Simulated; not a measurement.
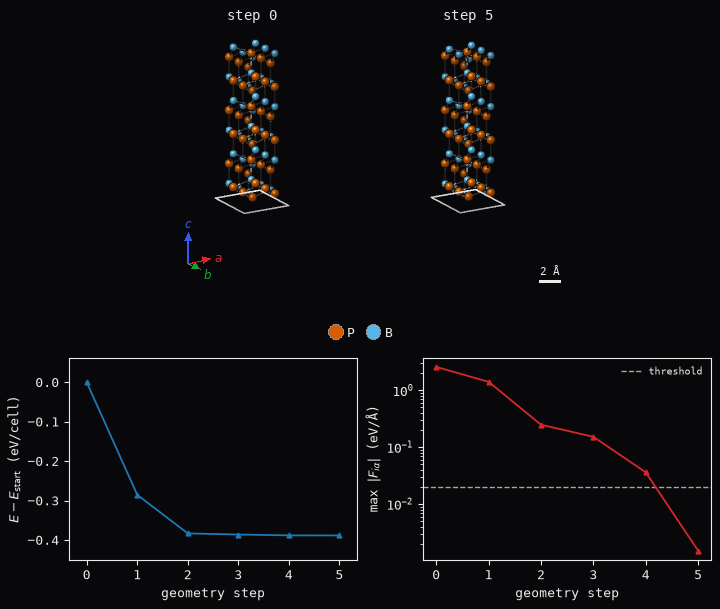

First and last geometry of a relaxation of a slab of composition BP (cut from the P6_3mc phase), with the history of the run. Style: ball-and-stick. Shown: the 2 × 3 repeat of the cell, outlined in the plane, without the vacuum, from a free direction.

Case: (0 0 1) slab, atoms relaxed. The slab is the (0 0 1) face of BP.

Computed with DFT PBE, scalar-relativistic, plane waves, PAW.

Input
```yaml
crystal:
  lattice:
    - [3.199743521, 0.0, 0.0]
    - [-1.5998717605, 2.7710591748, 0.0]
    - [0.0, 0.0, 28.931264758]
  atoms:
    - { symbol: P, position: [0.6666666667, 0.3333333333, 0.2592351238] }
    - { symbol: B, position: [0.3333333333, 0.6666666667, 0.28229754] }
    - { symbol: P, position: [0.3333333333, 0.6666666667, 0.350928591] }
    - { symbol: B, position: [0.6666666667, 0.3333333333, 0.3739910073] }
    - { symbol: P, position: [0.6666666667, 0.3333333333, 0.4426220582] }
    - { symbol: B, position: [0.3333333333, 0.6666666667, 0.4656844745] }
    - { symbol: P, position: [0.3333333333, 0.6666666667, 0.5343155255] }
    - { symbol: B, position: [0.6666666667, 0.3333333333, 0.5573779418] }
    - { symbol: P, position: [0.6666666667, 0.3333333333, 0.6260089927] }
    - { symbol: B, position: [0.3333333333, 0.6666666667, 0.649071409] }
    - { symbol: P, position: [0.3333333333, 0.6666666667, 0.71770246] }
    - { symbol: B, position: [0.6666666667, 0.3333333333, 0.7407648762] }
basis:
  ecutwfc: 420
kpoints:
  mp_grid: { grid: [9, 9, 1] }
hamiltonian:
  xc: pbe
scf:
  occupations: { method: gaussian, width: 0.05 }
output:
  forces: true
  eigenvalues: true
  write_density: true
  write_potential: true
  elf: true
  volumetric_format: npy
relax:
  adjacent_minimum: "off"
  f_tol: 0.02
  max_steps: 60
efield:
  axis: 3
  dipole_correction: true
  ramp_width: 0.04
```

Run as
```bash
dft run input.yaml --threads 1 --pin off --max-ram 2560MiB --backend cpu --events-out ev --progress --plain --runs-dir out
```

Question: Read the history and describe the run.

Answer: It converged. Over 5 geometry steps the energy falls by 0.388 eV per cell of the calculation. Largest force component: 2.6 eV/Å at the start, 0.0015 eV/Å at the end. The largest move relative to the layer's centre is that of B12, 0.21 Å along the normal (−c). Largest moves by element: B 0.21 Å, P 0.11 Å. The cell stays as it was. Among the contacts that change: B10–P11 1.986 → 2.098 Å, P11–B12 1.964 → 1.881 Å, B2–P3 1.986 → 2.042 Å, P1–B2 1.964 → 1.928 Å. Among the angles between lasting bonds that change: B10–P11–B12 109.9° → 100.8°, P11–B12–P11 109.1° → 116.6°, B12–P11–B12 109.1° → 116.6°. The run took 3.9 min on 1 thread of Intel(R) Xeon(R) Processor @ 2.50GHz (Skylake/Cascade Lake), with other jobs on the host, peak memory 0.48 GiB.
